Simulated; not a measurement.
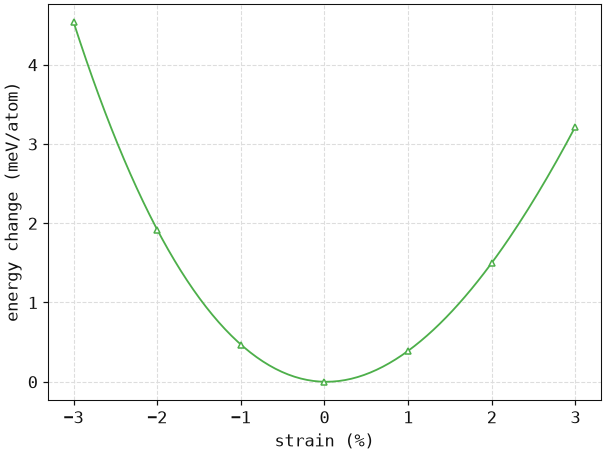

The figure shows the energy change against strain for CsI, space group Fm-3m (No. 225).

Structure:
```yaml
crystal:
  lattice:
    - [3.81880, 3.81880, 0.00000]
    - [-3.81880, 3.81880, 0.00000]
    - [0.00000, 0.00000, 7.63759]
  atoms:
    - { symbol: Cs, position: [0.00000, 0.00000, 0.00000] }
    - { symbol: Cs, position: [0.50000, 0.50000, 0.50000] }
    - { symbol: I, position: [0.50000, 0.50000, 0.00000] }
    - { symbol: I, position: [0.00000, 0.00000, 0.50000] }
```

Method: energy, stress and cell of a relaxed crystal along a series of strains, atoms and what the cell freedom names relaxed within the symmetry; stress is positive in compression; plane waves with PAW datasets, Γ-centred k mesh; energies extrapolated to zero smearing. Level: PBEsol, no spin polarisation.

```
       setting                              value
   wave cutoff                             420 eV
        k mesh                              4×4×4
   occupations                           Gaussian
smearing width                            0.02 eV
   strain kind                   uniaxial along c
  cell freedom  lengths a and b free, angles held
```

From this curve and the settings, what does the calculation give for the band gap, volume change and c/a at the same points?

The band gap stays open and runs from 3.907 eV at strain −3 % to 3.846 eV at 3 %, with its largest value, 3.913 eV, at −1 %. The volume change rises from −2.40 % at strain −3 % to 2.46 % at 3 %. The c/a rises from 1.3675 at strain −3 % to 1.4605 at 3 %.

| strain (%) | band gap (eV) | volume change (%) | c/a |
| --- | --- | --- | --- |
| −3 | 3.907 | −2.40 | 1.3675 |
| −2 | 3.912 | −1.58 | 1.3829 |
| −1 | 3.913 | −0.76 | 1.3984 |
| 0 | 3.911 | 0.00 | 1.4142 |
| 1 | 3.889 | 0.85 | 1.4294 |
| 2 | 3.867 | 1.66 | 1.4449 |
| 3 | 3.846 | 2.46 | 1.4605 |

Wall time of the runs with 4 atoms in the input: PBEsol single point, 5.9 s; PBEsol cell relaxation (6 runs), 36 to 38 s each. They ran on one thread (processor not recorded). Launch command of the longest: `dft run input.yaml --threads 1 --pin off --max-ram 1331MiB --backend cpu --events-out ev --progress --plain --runs-dir out`. Each time covers all that its run computed. The program was a development build.
